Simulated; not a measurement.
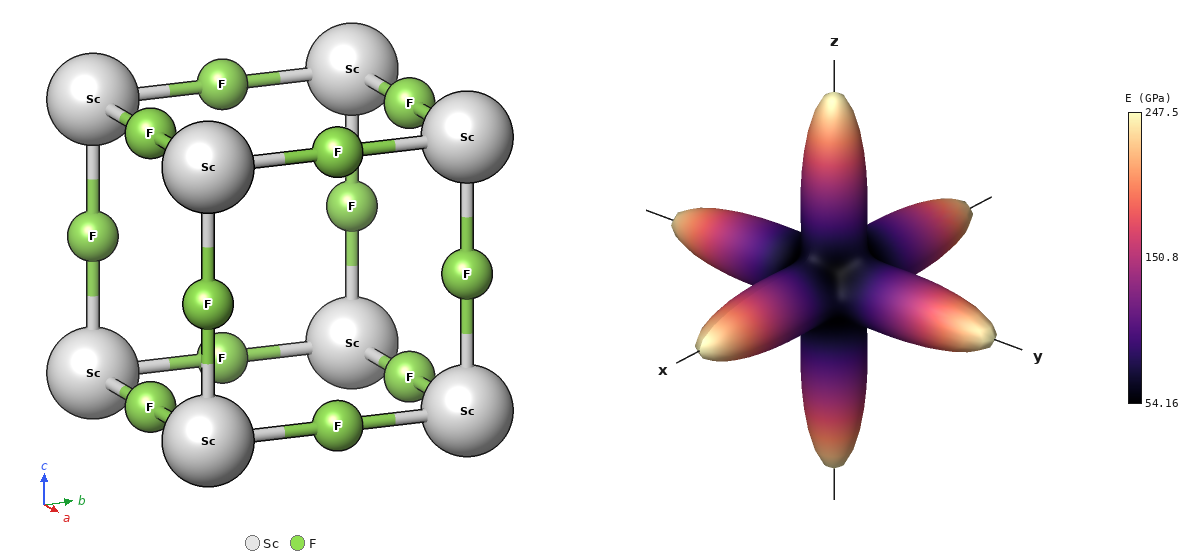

The picture above shows the Young's modulus as a surface whose radius and colour give its value in each direction for ScF₃, space group Pm-3m (No. 221). The cell is drawn beside the plot.

The given structure:
```yaml
crystal:
  lattice:
    - [4.01245, 0.00000, 0.00000]
    - [0.00000, 4.01245, 0.00000]
    - [0.00000, 0.00000, 4.01245]
  atoms:
    - { symbol: Sc, position: [0.00000, 0.00000, 0.00000] }
    - { symbol: F, position: [0.00000, 0.00000, 0.50000] }
    - { symbol: F, position: [0.00000, 0.50000, 0.00000] }
    - { symbol: F, position: [0.50000, 0.00000, 0.00000] }
```

Calculation: plane-wave DFT, no spin polarisation; elastic constants in Voigt order on the axes of the given cell. Level: LDA.

```json
{"setting": "k mesh", "value": "5×5×5"}
{"setting": "occupations", "value": "fixed"}
{"setting": "potentials", "value": "built-in PAW"}
{"setting": "wave cutoff", "value": "420 eV"}
{"setting": "density cutoff", "value": "1680 eV"}
{"setting": "program settings", "value": "xc grid level 1"}
```

Between which limits does E lie over all directions?

Over all directions E runs from 54 to 247 GPa, a ratio of 4.6, a strong anisotropy.

What is E along the Cartesian axes and along their diagonal?

E is 247 GPa along x, y and z alike, and 54 GPa along the body diagonal x + y + z.

The LDA elastic-constant run behind this (4 atoms in its input) needed 3.3 s on 2 threads of Intel Xeon Platinum 8488C (Sapphire Rapids), with a peak memory of 0.4 GiB. Launch command: `dft run input.yaml --threads 2 --pin off --max-ram 5632MiB --backend cpu --events-out ev --progress --plain --runs-dir out`. The host was shared with other jobs. The program was a development build.
